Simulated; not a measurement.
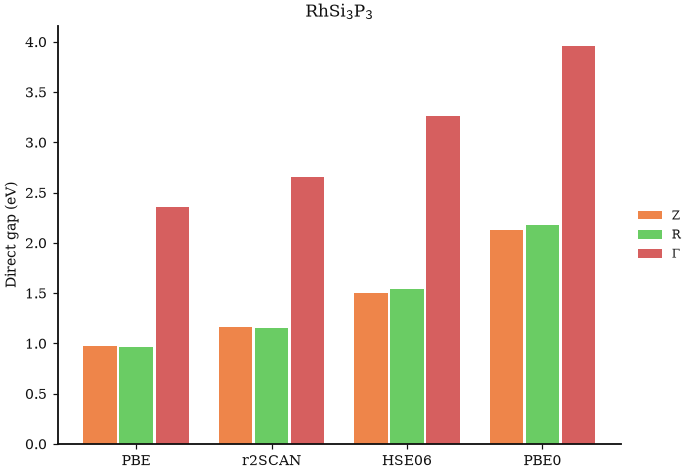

Direct gap at each named k point, by several methods on one cell of RhSi$_{3}$P$_{3}$, space group P1, 7 atoms in the cell, relaxed with r2SCAN; a = 4.90 Å, b = 4.91 Å, c = 5.51 Å, α = 108.88°, β = 108.26°, γ = 94.96°. All runs are without spin-orbit coupling and carry no moments. In reduced coordinates of the cell that was run, Z is (0, 0.5, −0.5) and R is (0.5, 0, −0.5). The smallest gap is indirect or lies off these points.

**Does PBE0 open these direct gaps by one amount over PBE?**

The shifts are +1.16 eV at Z, +1.22 eV at R and +1.60 eV at Γ, and at points that aren't plotted +1.24 eV (M), +1.36 eV (Y), +1.37 eV (X), +1.46 eV (L) and +1.45 eV (N): over the named points that both runs hold, a spread of 0.44 eV on a mean of 1.36 eV, so one shift describes them only roughly.

**How do the methods rank at Z?**

From low to high: PBE 0.97, r2SCAN 1.16, HSE06 1.50, PBE0 2.13 eV.

```
method  program  Z (eV)  R (eV)  Γ (eV)
   PBE  unnamed    0.97    0.96    2.36
r2SCAN  unnamed    1.16    1.15    2.66
 HSE06  unnamed    1.50    1.54    3.26
  PBE0  unnamed    2.13    2.18    3.96
```

Settings. PBE: built-in PAW set, 6×6×6 k mesh, 420 eV cutoff, Fermi-Dirac smearing of 0.02 eV. r2SCAN: built-in PAW set, 6×6×6 k mesh, 500 eV cutoff, fixed occupations. HSE06: built-in PAW set, 4×4×4 k mesh, 420 eV cutoff, fixed occupations. PBE0: built-in PAW set, 4×4×4 k mesh, 420 eV cutoff, fixed occupations.

The cell comes from a database of computed structures, and whether it is the stable form of this composition wasn't checked. r2SCAN, HSE06 and PBE0: the PAW data sets were made with another functional. LDA, GGA and most meta-GGA functionals understate gaps. HSE06 and PBE0: the k mesh is thin for exact exchange. Over all k points computed the smallest gap is 0.72 eV in PBE, 0.91 eV in r2SCAN, 1.28 eV in HSE06 and 1.90 eV in PBE0. In reduced coordinates of the cell that was run, M is (0, 0, −0.5), Y is (0, −0.5, 0), X is (0.5, 0, 0), L is (0.5, −0.5, 0) and N is (0.5, 0.5, −0.5).

Wall times with 7 atoms in the input: PBE band structure, 15 s; r2SCAN single point, 28 s; HSE06 single point, 2.5 min; PBE0 single point, 2.8 min. They ran on 4 threads of Arm Neoverse V1. Launch command: `dft run input.yaml --threads 4 --pin off --max-ram 5529MiB --backend cpu --events-out ev --progress --plain --runs-dir out`. This isn't a like-for-like benchmark. The hosts were shared with other jobs. The program was a development build.
